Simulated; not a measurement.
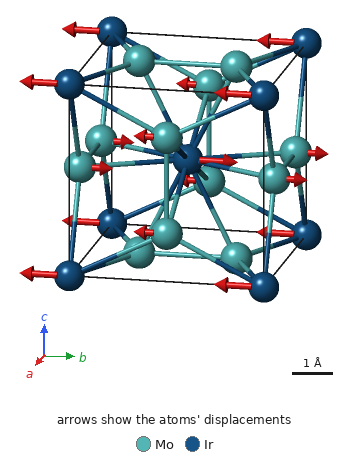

The lowest optical mode of a crystal of Mo₃Ir, space group Pm-3n (No. 223), at the zone centre. The red arrows are the displacements of the atoms (eigenvector over the root of the mass), of arbitrary overall length and sign. A ball-and-stick model of the cell of the calculation, seen slightly off an axis.

Level of theory: DFT PBE, scalar-relativistic, plane waves, PAW.

Input
```yaml
crystal:
  lattice:
    - [4.9931424118, 0.0, 0.0]
    - [0.0, 4.9931424118, 0.0]
    - [0.0, 0.0, 4.9931424118]
  atoms:
    - { symbol: Mo, position: [0.5, 0.25, 0.0] }
    - { symbol: Mo, position: [0.5, 0.75, 0.0] }
    - { symbol: Mo, position: [0.25, 0.0, 0.5] }
    - { symbol: Mo, position: [0.75, 0.0, 0.5] }
    - { symbol: Mo, position: [0.0, 0.5, 0.25] }
    - { symbol: Mo, position: [0.0, 0.5, 0.75] }
    - { symbol: Ir, position: [0.5, 0.5, 0.5] }
    - { symbol: Ir, position: [0.0, 0.0, 0.0] }
basis:
  ecutwfc: 420
kpoints:
  mp_grid: { grid: [8, 8, 8] }
hamiltonian:
  xc: pbe
scf:
  occupations: { method: fermi_dirac, width: 0.15 }
output:
  eigenvalues: true
phonons:
  method: dfpt
  eigenvectors: true
```

Command:
```bash
dft run input.yaml --threads 1 --pin off --max-ram 2560MiB --backend cpu --events-out ev --progress --plain --runs-dir out
```

The frequencies depend somewhat on the k-mesh and the smearing.

Q: Is this crystal at a minimum with respect to the drawn distortion?

A: Yes: this softest mode has a real frequency, and so have all others here. That speaks for this wave vector alone: the rest of the zone isn't judged here. This is the T₂u mode (triply degenerate; one member of the set is drawn) at 86 cm⁻¹, the lowest optical level, silent by symmetry (neither infrared- nor Raman-active). All motion is along b; atoms of one kind move against one another, with no net shift of any sublattice; the kinetic energy is shared as Ir 78 %, Mo 22 %.

Timing: the PBE phonon run behind this took 12 min of wall time on one thread of Intel Xeon Platinum 8488C (Sapphire Rapids), with a peak memory of 1.5 GiB. The host was shared, and the program was a development build.
